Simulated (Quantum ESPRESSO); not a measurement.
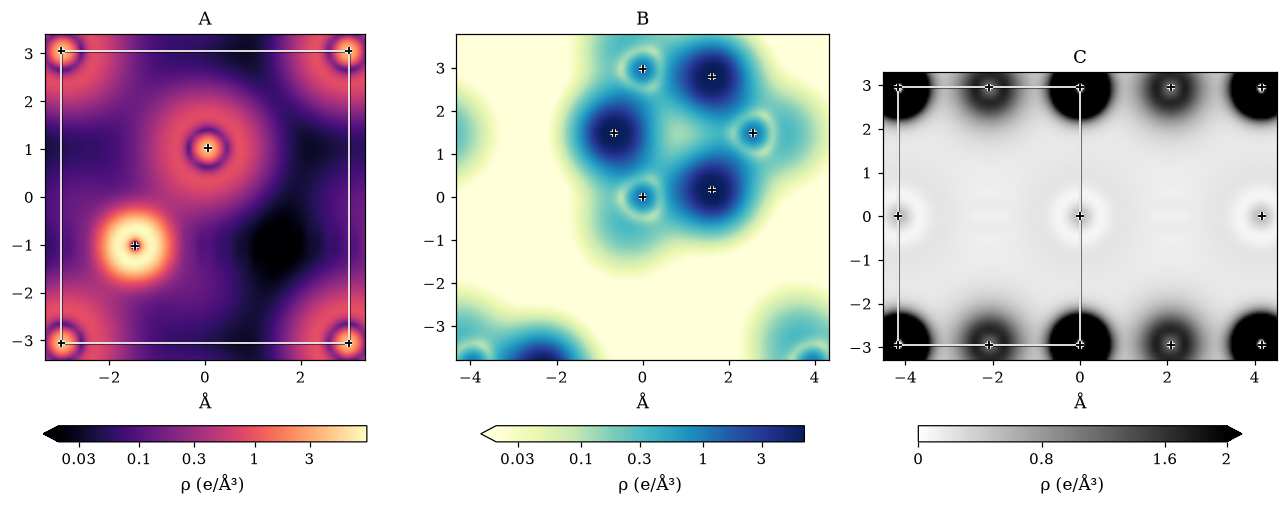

The valence pseudo-density of 3 systems, each on a plane through atoms (crosses mark nuclei in the plane).

Computed with Kohn-Sham DFT of a periodic cell, PBE, SSSP 1.3 efficiency PBE in Quantum ESPRESSO 7.5.

System 1: TiSe$_{2}$, the (110) plane of the conventional cell. Space group P-3m1.

```cif
data_structure
_symmetry_space_group_name_H-M 'P 1'
_symmetry_Int_Tables_number 1
_cell_length_a 3.5360
_cell_length_b 3.5360
_cell_length_c 6.0040
_cell_angle_alpha 90.000
_cell_angle_beta 90.000
_cell_angle_gamma 120.000
_cell_volume 65.01
loop_
_atom_site_label
_atom_site_type_symbol
_atom_site_fract_x
_atom_site_fract_y
_atom_site_fract_z
_atom_site_occupancy
Se1 Se 0.66667 0.33333 0.74480 1
Se2 Se 0.33333 0.66667 0.25520 1
Ti1 Ti 0.00000 0.00000 0.00000 1
```

System 2: Ti$_{3}$AlC, the (101̄) plane of the conventional cell. Space group Pm-3m; a cell that goes back to a database of computed crystals (as listed there, or changed since), not necessarily the ambient phase.

```
Ti Al C
1.0
     4.16994    0.00000    0.00000
     0.00000    4.16994    0.00000
     0.00000    0.00000    4.16994
Ti Al C
3 1 1
Direct
  0.00000 0.50000 0.50000
  0.50000 0.00000 0.50000
  0.50000 0.50000 0.00000
  0.00000 0.00000 0.00000
  0.50000 0.50000 0.50000
```

System 3: SiO$_{2}$, the (001) plane of the conventional cell. Space group R32; a cell that goes back to a database of computed crystals (as listed there, or changed since), not necessarily the ambient phase; not relaxed (largest force 0.5 eV/Å); computed pressure about 4 GPa in this cell.

```xyz
27
Lattice="7.9511 0.0000 0.0000 -3.9756 6.8859 0.0000 0.0000 0.0000 7.8496" Properties=species:S:1:pos:R:3 pbc="T T T"
Si   -0.8575    3.1055    1.3083
Si    3.1182    5.4008    3.9248
Si    3.1182    0.8102    6.5413
Si   -0.8575    6.0757    1.3083
Si   -0.8574    1.4851    3.9248
Si    3.1182    3.7804    6.5413
Si    1.7148    4.5906    1.3083
Si    1.7148    0.0000    3.9248
Si    5.6904    2.2953    6.5413
O     2.6519    0.0000    0.0000
O    -1.3237    2.2953    2.6165
O     2.6518    4.5906    5.2331
O     2.6496    4.5893    0.0000
O    -1.3259    6.8846    2.6165
O     6.6252    2.2940    5.2331
O    -1.3259    2.2966    0.0000
O     2.6497    4.5919    2.6165
O     2.6496    0.0013    5.2331
O     0.7574    5.9024    1.3083
O     0.7574    1.3118    3.9248
O     4.7330    3.6072    6.5413
O     0.7574    3.2787    1.3083
O    -3.2182    5.5741    3.9248
O     4.7330    0.9834    6.5413
O    -1.5148    4.5906    1.3083
O     6.4364    0.0000    3.9248
O     2.4608    2.2953    6.5413
```

Match each panel to its system.

Answer. Panel A is system 1, TiSe$_{2}$: the plane holds Se and Ti. Ti–Se (2.55 Å): ρ is about 0.42 e/Å³ halfway. Panel B is system 3, SiO$_{2}$: the plane holds Si and O. Si–O (1.62 Å): the density is about 1.2 e/Å³ at the midpoint. Panel C is system 2, Ti$_{3}$AlC: the plane holds Ti, Al and C. Ti–C (2.08 Å): ρ is about 0.55 e/Å³ halfway.

Time and hardware: 3 timed runs behind this (PBE single point; inputs of 3 to 9 atoms) took 58 to 97 s of wall time each, on one thread of Arm Neoverse V1 or Arm Neoverse V2. The hosts were shared with other jobs, which can slow a run.
